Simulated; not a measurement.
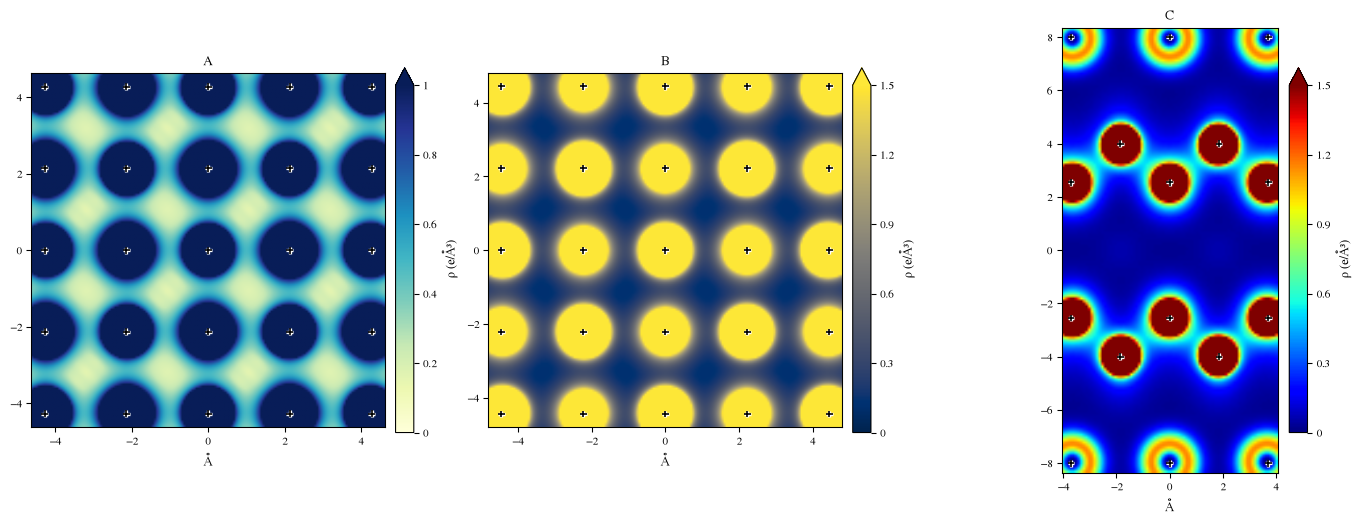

The valence charge density (pseudo) of 3 systems, each on a plane through atoms (crosses mark nuclei in the plane).

All numbers below come from an electronic-structure code, Kohn-Sham DFT of a periodic cell, PBE, built-in PAW.

System 1: MnO, the (100) plane of the conventional cell. Space group Fm-3m; spin-polarised.

```
Mn O
1.0
     4.44400    0.00000    0.00000
     0.00000    4.44400    0.00000
     0.00000    0.00000    4.44400
Mn O
4 4
Direct
  0.00000 0.00000 0.00000
  0.50000 0.50000 0.00000
  0.50000 0.00000 0.50000
  0.00000 0.50000 0.50000
  0.50000 0.00000 0.00000
  0.00000 0.50000 0.00000
  0.00000 0.00000 0.50000
  0.50000 0.50000 0.50000
```

System 2: CsFe2As2, the (100) plane of the conventional cell. Space group Immm; a cell that goes back to a database of computed crystals (as listed there, or changed since), not necessarily the ambient phase; spin-polarised.

System 3: GaN, the (010) plane of the conventional cell. Space group Fm-3m; a cell that goes back to a database of computed crystals (as listed there, or changed since), not necessarily the ambient phase.

### Match each panel to its system.

Panel A is system 3, GaN: the plane holds Ga and N. Ga–N (2.14 Å): ρ at the midpoint is about 0.5 e/Å³. Panel B is system 1, MnO: the plane holds Mn and O. Mn–O (2.22 Å): ρ is about 0.36 e/Å³ halfway. Panel C is system 2, CsFe2As2: the plane holds Cs, As and Fe. Fe–As (2.35 Å): the density is about 0.52 e/Å³ at the midpoint.

Wall-clock times: PBE single point (2 runs, 2 atoms), 0.69 to 2.1 s each; PBE relaxation (5 atoms), 1.8 min. They ran on 2 threads of Arm Neoverse V2. Launch command: `dft run input.yaml --threads 2 --pin off --max-ram 5632MiB --backend cpu --events-out ev --progress --plain --runs-dir out`. This isn't a like-for-like benchmark. The hosts were shared with other jobs. The program was a development build.
